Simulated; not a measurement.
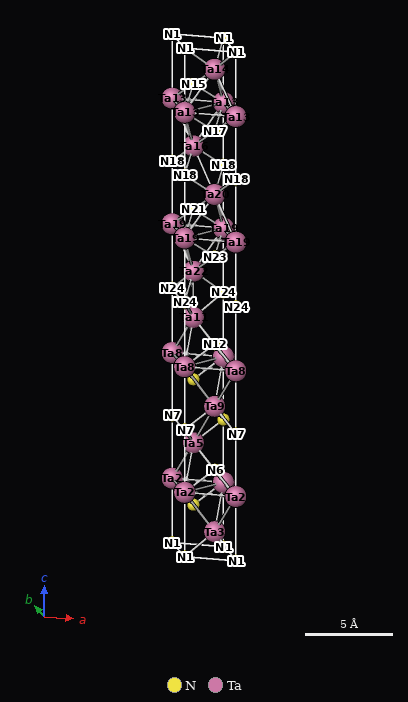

**Figure 1.** The structure as given in the input (ball-and-stick view of the cell of the calculation, seen slightly off an axis; atoms are numbered from 1 in the order of the input). Near neighbours in the crystal (not all of them lie inside the picture): N has 6 Ta at 2.17 to 2.27 Å; Ta has 6 N at 2.17 to 2.20 Å and 12 Ta at 3.06 to 3.12 Å; Ta has 6 N at 2.18 to 2.27 Å and 10 Ta at 2.79 to 3.09 Å.

**Two runs on TaN**

System: TaN (interface cell, 24 atoms in the cell).
Method of the first run: DFT, PBEsol, plane waves, PAW, no spin polarisation.

The structure derives from an entry of the Crystallography Open Database. Text and figures count atoms from 1; the logs count them from 0 in places.

### The input, the first run
```yaml
crystal:
  lattice:
    - [3.0940796525, 0.0, 0.0]
    - [-1.5470398263, 2.6795515804, 0.0]
    - [0.0, 0.0, 30.6367556595]
  atoms:
    - { symbol: "N", position: [0.0, 0.0, 0.0] }
    - { symbol: Ta, position: [0.0, 0.0, 0.1264875312] }
    - { symbol: Ta, position: [0.6666666667, 0.3333333333, 0.0454533333] }
    - { symbol: "N", position: [0.3333333333, 0.6666666667, 0.0862453126] }
    - { symbol: Ta, position: [0.3333333333, 0.6666666667, 0.2082642581] }
    - { symbol: "N", position: [0.6666666667, 0.3333333333, 0.1672108369] }
    - { symbol: "N", position: [0.0, 1.0, 0.25] }
    - { symbol: Ta, position: [0.0, 0.0, 0.3735124688] }
    - { symbol: Ta, position: [0.6666666667, 0.3333333333, 0.2917357419] }
    - { symbol: "N", position: [0.3333333333, 0.6666666667, 0.3327891631] }
    - { symbol: Ta, position: [0.3333333333, 0.6666666667, 0.4545466667] }
    - { symbol: "N", position: [0.6666666667, 0.3333333333, 0.4137546874] }
    - { symbol: Ta, position: [0.0, 0.0, 0.8735124688] }
    - { symbol: Ta, position: [0.6666666667, 0.3333333333, 0.9545466667] }
    - { symbol: "N", position: [0.3333333333, 0.6666666667, 0.9137546874] }
    - { symbol: Ta, position: [0.3333333333, 0.6666666667, 0.7917357419] }
    - { symbol: "N", position: [0.6666666667, 0.3333333333, 0.8327891631] }
    - { symbol: "N", position: [0.0, 1.0, 0.75] }
    - { symbol: Ta, position: [0.0, 0.0, 0.6264875312] }
    - { symbol: Ta, position: [0.6666666667, 0.3333333333, 0.7082642581] }
    - { symbol: "N", position: [0.3333333333, 0.6666666667, 0.6672108369] }
    - { symbol: Ta, position: [0.3333333333, 0.6666666667, 0.5454533333] }
    - { symbol: "N", position: [0.6666666667, 0.3333333333, 0.5862453126] }
    - { symbol: "N", position: [0.0, 1.0, 0.5] }
basis:
  ecutwfc: 420
kpoints:
  mp_grid: { grid: [12, 12, 2] }
hamiltonian:
  xc: pbesol
scf:
  occupations: { method: gaussian, width: 0.1 }
  initial_density: { chi_scale: 0.1 }
output:
  forces: true
  eigenvalues: true
  stress: true
```

Command:
```bash
dft run input.yaml --threads 2 --pin off --max-ram 5120MiB --backend cpu --events-out ev --progress --plain --runs-dir out
```

Hardware: 2 threads of Intel Xeon @ 2.70GHz, 189 GiB of memory available, shared host.

### Output, shortened to warnings, some set-up lines, iterations and results (the first run)
```
Basis set: ecut = 420 eV, 4951 PW (Γ), exchange–correlation on 48×48×432 points (8 copies of the dense FFT grid, shifted against one another)
Symmetry: 24 space group operations
k-points: 38 of 288
Initial density: superposition of atomic densities (chi_scale 0.1, normalization cell, long waves kept (reshape's long-wave potential 0.03 eV rms))
[...]
SCF iter   1: F=—  HF=-122245.327275 eV  |F-HF|=—  |Δ(HF+E_count)|=         —  Δρ=4.72e-2  dr2=5.38e0  ethr=3.10e-3  ⟨swp⟩=5.5  Hψ=19166  notcnv=0
SCF iter   2: F=—  HF=-122244.594726 eV  |F-HF|=—  |Δ(HF+E_count)|=   7.33e-1  Δρ=2.59e-2  dr2=7.84e-1  ethr=2.49e-3  ⟨swp⟩=2.6  Hψ=7987  notcnv=0  defer=549
SCF iter   3: F=—  HF=-122244.622878 eV  |F-HF|=—  |Δ(HF+E_count)|=   2.82e-2  Δρ=9.09e-3  dr2=1.35e-1  ethr=3.63e-4  ⟨swp⟩=1.0  Hψ=4460  notcnv=0  defer=556
SCF iter   4: F=—  HF=-122244.611105 eV  |F-HF|=—  |Δ(HF+E_count)|=   1.18e-2  Δρ=1.52e-3  dr2=1.00e-2  ethr=6.27e-5  ⟨swp⟩=2.2  Hψ=6471  notcnv=0  defer=556
SCF iter   5: F=—  HF=-122244.609933 eV  |F-HF|=—  |Δ(HF+E_count)|=   1.17e-3  Δρ=5.78e-4  dr2=3.66e-3  ethr=4.63e-6  ⟨swp⟩=2.0  Hψ=6208  notcnv=0  defer=556
SCF iter   6: F=—  HF=-122244.609653 eV  |F-HF|=—  |Δ(HF+E_count)|=   2.80e-4  Δρ=2.09e-4  dr2=4.74e-4  ethr=1.70e-6  ⟨swp⟩=2.0  Hψ=6288  notcnv=0  defer=556
SCF iter   7: F=—  HF=-122244.609617 eV  |F-HF|=—  |Δ(HF+E_count)|=   3.63e-5  Δρ=1.51e-4  dr2=5.17e-5  ethr=2.20e-7  ⟨swp⟩=2.0  Hψ=6411  notcnv=0  defer=556
SCF iter   8: F=—  HF=-122244.610108 eV  |F-HF|=—  |Δ(HF+E_count)|=   4.91e-4  Δρ=2.68e-5  dr2=1.02e-5  ethr=2.39e-8  ⟨swp⟩=2.0  Hψ=7072  notcnv=0  defer=556
SCF iter   9: F=—  HF=-122244.610108 eV  |F-HF|=—  |Δ(HF+E_count)|=   5.91e-7  Δρ=7.43e-6  dr2=6.33e-7  ethr=4.70e-9  ⟨swp⟩=2.0  Hψ=5228  notcnv=0  defer=556
SCF iter  10: F=-122244.610108 eV  HF=-122244.610108 eV  |F-HF|=3.19e-8  |Δ(HF+E_count)|=   2.61e-8  Δρ=2.72e-6  dr2=3.83e-8  ethr=4.63e-11  ⟨swp⟩=11.4  Hψ=21202  notcnv=0
SCF 1 converged in 10 iterations: F = -122244.610108 eV  dr2 = 3.83e-8
SCF converged after 10 iterations
Free energy (F): -122244.610108 eV
Harris-Foulkes:  -122244.610108 eV  (|F-HF|=3.19e-8)
Internal energy: -122244.551528 eV  (E = F + TS)
E sigma→0 (E₀):  -122244.580818 eV
Entropy (-TS):   -0.058579 eV (-2.441 meV/atom)
Fermi energy:    21.530127 eV
--- Per-component energies (eV) ---
  E_band       = -543.312282
  E_kinetic    = 6013.632506
  E_local      = -7153.219875  (includes V_loc(G=0)·N_el)
  E_nonlocal   = 755.289866
  E_hartree    = 2424.290023
  E_xc         = -3339.218672
  E_vxc        = -3386.059878  (∫ρ·V_xc dr)
  E_paw        = -100746.708439  (= ΣΔE_a)
  E_vpaw       = -1621.539261  (= ΣTr[D̂ρ^β])
  E_aug_tail   = 0.002908  (compensation charges beyond the density's cutoff)
  E_ewald      = -20201.520787
  E_core_change = 2.900944  (= ΣΔE_core)
  E_smearing   = -0.058579  (= −TS)
  E_closure    = 0.000000  (closes the sum)
  Σ components = -122244.610108   (vs F -122244.610108, Δ=0.00e0)
--- Forces (eV/Å), atoms counted from 1 ---
  atom   1  N     -0.00000000     0.00000000     0.00000000
  atom   2  Ta    -0.00000000    -0.00000000    -0.00274850
  atom   3  Ta     0.00000000     0.00000000     0.00007747
  atom   4  N     -0.00000000    -0.00000000     0.00172614
  atom   5  Ta    -0.00000000     0.00000000     0.00071734
  atom   6  N      0.00000000    -0.00000000     0.00016130
  atom   7  N      0.00000000    -0.00000000     0.00000000
  atom   8  Ta     0.00000000     0.00000000     0.00274850
  atom   9  Ta     0.00000000     0.00000000    -0.00071734
  atom  10  N     -0.00000000    -0.00000000    -0.00016130
  atom  11  Ta    -0.00000000    -0.00000000    -0.00007747
  atom  12  N      0.00000000     0.00000000    -0.00172614
  atom  13  Ta    -0.00000000    -0.00000000     0.00274850
  atom  14  Ta     0.00000000     0.00000000    -0.00007747
  atom  15  N     -0.00000000    -0.00000000    -0.00172614
  atom  16  Ta    -0.00000000     0.00000000    -0.00071734
  atom  17  N      0.00000000    -0.00000000    -0.00016130
  atom  18  N      0.00000000    -0.00000000    -0.00000000
  atom  19  Ta     0.00000000     0.00000000    -0.00274850
  atom  20  Ta     0.00000000     0.00000000     0.00071734
  atom  21  N     -0.00000000    -0.00000000     0.00016130
  atom  22  Ta    -0.00000000    -0.00000000     0.00007747
  atom  23  N      0.00000000     0.00000000     0.00172614
  atom  24  N      0.00000000    -0.00000000    -0.00000000
  max |Σ_I F_I| component: 1.09e-16 eV/Å
--- Stress (GPa, compression-positive) ---
       -2.430539       0.000000       0.000000
       -0.000000      -2.430539       0.000000
        0.000000       0.000000       0.089455
  P = ⅓ Tr σ = -1.5905 GPa (-15.905 kbar)
```

For the second run the input was changed thus:
```diff
-  mp_grid: { grid: [12, 12, 2] }
+  mp_grid: { grid: [21, 21, 4] }
-  initial_density: { chi_scale: 0.1 }
+  write_density: true
+  write_potential: true
+  elf: true
+  volumetric_format: npy
```

How does the second run compare with the first run?

The free energy of the second run is 0.12 meV per atom lower, which comes mainly from the change of mesh; a solver setting shouldn't move a converged energy. The largest force goes from 0.003 to 0.044 eV/Å. The SCF takes 8 iterations against 10. The irreducible k-points go from 38 to 144. On the same kind of shared host the second run took about 4 times as long. The two runs start from different initial densities, which also moves the count.

### Output, shortened to warnings, some set-up lines, iterations and results (the second run)
```
Basis set: ecut = 420 eV, 4951 PW (Γ), exchange–correlation on 48×48×432 points (8 copies of the dense FFT grid, shifted against one another)
Symmetry: 24 space group operations
k-points: 144 of 1764
Initial density: superposition of atomic densities (neutral atoms: chi_scale 0, normalization atom), corrected by the library's trained network
[...]
SCF iter   1: F=—  HF=-122244.797254 eV  |F-HF|=—  |Δ(HF+E_count)|=         —  Δρ=1.63e-2  dr2=1.42e0  ethr=1.77e-3  ⟨swp⟩=5.8  Hψ=72654  notcnv=0
SCF iter   2: F=—  HF=-122244.616042 eV  |F-HF|=—  |Δ(HF+E_count)|=   1.81e-1  Δρ=2.88e-3  dr2=8.58e-2  ethr=6.59e-4  ⟨swp⟩=2.0  Hψ=28750  notcnv=0  defer=1552
SCF iter   3: F=—  HF=-122244.613402 eV  |F-HF|=—  |Δ(HF+E_count)|=   2.64e-3  Δρ=1.47e-3  dr2=1.46e-2  ethr=3.97e-5  ⟨swp⟩=1.5  Hψ=17403  notcnv=0  defer=1552
SCF iter   4: F=—  HF=-122244.612693 eV  |F-HF|=—  |Δ(HF+E_count)|=   7.09e-4  Δρ=3.51e-4  dr2=9.44e-4  ethr=6.74e-6  ⟨swp⟩=1.8  Hψ=18750  notcnv=0  defer=1552
SCF iter   5: F=—  HF=-122244.612607 eV  |F-HF|=—  |Δ(HF+E_count)|=   8.57e-5  Δρ=1.18e-4  dr2=1.02e-4  ethr=4.37e-7  ⟨swp⟩=2.0  Hψ=23837  notcnv=0  defer=1552
SCF iter   6: F=—  HF=-122244.612597 eV  |F-HF|=—  |Δ(HF+E_count)|=   9.91e-6  Δρ=5.49e-5  dr2=8.13e-6  ethr=4.71e-8  ⟨swp⟩=2.0  Hψ=24184  notcnv=0  defer=1552
SCF iter   7: F=—  HF=-122244.613100 eV  |F-HF|=—  |Δ(HF+E_count)|=   5.03e-4  Δρ=1.13e-5  dr2=5.99e-7  ethr=3.76e-9  ⟨swp⟩=2.0  Hψ=26385  notcnv=0  defer=1613
SCF iter   8: F=-122244.613100 eV  HF=-122244.613100 eV  |F-HF|=7.52e-8  |Δ(HF+E_count)|=   1.48e-8  Δρ=2.65e-6  dr2=8.28e-8  ethr=4.63e-11  ⟨swp⟩=15.3  Hψ=134101  notcnv=0
SCF 1 converged in 8 iterations: F = -122244.613100 eV  dr2 = 8.28e-8
SCF converged after 8 iterations
Free energy (F): -122244.613100 eV
Harris-Foulkes:  -122244.613100 eV  (|F-HF|=7.52e-8)
Internal energy: -122244.565550 eV  (E = F + TS)
E sigma→0 (E₀):  -122244.589325 eV
Entropy (-TS):   -0.047549 eV (-1.981 meV/atom)
Fermi energy:    21.543487 eV
--- Per-component energies (eV) ---
  E_band       = -543.322748
  E_kinetic    = 6013.664670
  E_local      = -7153.263577  (includes V_loc(G=0)·N_el)
  E_nonlocal   = 755.289093
  E_hartree    = 2424.302058
  E_xc         = -3339.222643
  E_vxc        = -3386.065714  (∫ρ·V_xc dr)
  E_paw        = -100746.718216  (= ΣΔE_a)
  E_vpaw       = -1621.552956  (= ΣTr[D̂ρ^β])
  E_aug_tail   = 0.002908  (compensation charges beyond the density's cutoff)
  E_ewald      = -20201.520787
  E_core_change = 2.900944  (= ΣΔE_core)
  E_smearing   = -0.047549  (= −TS)
  E_closure    = -0.000000  (closes the sum)
  Σ components = -122244.613100   (vs F -122244.613100, Δ=0.00e0)
--- Forces (eV/Å), atoms counted from 1 ---
  atom   1  N     -0.00000000     0.00000000     0.00000000
  atom   2  Ta    -0.00000000     0.00000000    -0.04028143
  atom   3  Ta     0.00000000     0.00000000    -0.04374844
  atom   4  N     -0.00000000    -0.00000000     0.01119924
  atom   5  Ta    -0.00000000    -0.00000000    -0.00974006
  atom   6  N      0.00000000     0.00000000     0.00241001
  atom   7  N     -0.00000000     0.00000000     0.00000000
  atom   8  Ta     0.00000000     0.00000000     0.04028143
  atom   9  Ta     0.00000000     0.00000000     0.00974006
  atom  10  N     -0.00000000    -0.00000000    -0.00241001
  atom  11  Ta    -0.00000000    -0.00000000     0.04374844
  atom  12  N      0.00000000     0.00000000    -0.01119924
  atom  13  Ta    -0.00000000    -0.00000000     0.04028143
  atom  14  Ta     0.00000000     0.00000000     0.04374844
  atom  15  N     -0.00000000    -0.00000000    -0.01119924
  atom  16  Ta    -0.00000000    -0.00000000     0.00974006
  atom  17  N      0.00000000     0.00000000    -0.00241001
  atom  18  N     -0.00000000     0.00000000     0.00000000
  atom  19  Ta     0.00000000     0.00000000    -0.04028143
  atom  20  Ta     0.00000000     0.00000000    -0.00974006
  atom  21  N     -0.00000000    -0.00000000     0.00241001
  atom  22  Ta    -0.00000000    -0.00000000    -0.04374844
  atom  23  N      0.00000000     0.00000000     0.01119924
  atom  24  N      0.00000000    -0.00000000    -0.00000000
  max |Σ_I F_I| component: 1.16e-17 eV/Å
--- Stress (GPa, compression-positive) ---
       -2.845071       0.000000       0.000000
        0.000000      -2.845071       0.000000
        0.000000       0.000000       0.879976
  P = ⅓ Tr σ = -1.6034 GPa (-16.034 kbar)
```

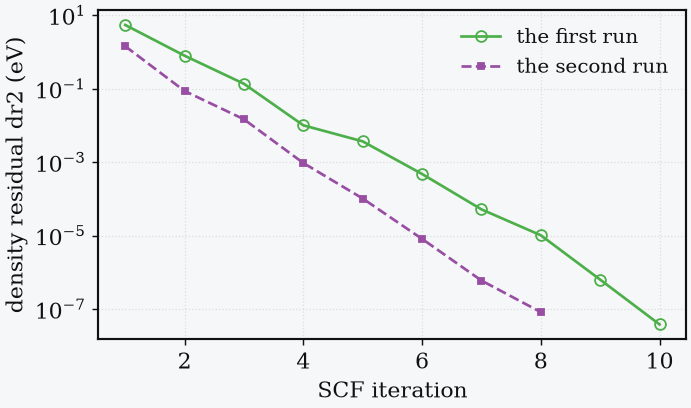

**Figure 2.** Convergence of the two runs: density residual dr2 against the SCF iteration. The first run takes 10 iterations in all, and the second run takes 8.

### The two runs side by side

| quantity | the first run | the second run |
| --- | --- | --- |
| outcome | converged | converged |
| free energy per atom (eV) | −5093.5254 | −5093.5255 |
| energy per atom, smearing taken to zero (eV) | −5093.5242 | −5093.5246 |
| gap on the mesh (eV) | 0.00 | 0.00 |
| largest force (eV/Å) | 0.003 | 0.044 |
| SCF iterations | 10 | 8 |
| irreducible k-points | 38 | 144 |
| plane waves at Γ | 4951 | 4951 |
| wall time (shared host) | 45 s | 3 min |

For both runs: Spin–orbit coupling is left out, which matters for Ta.
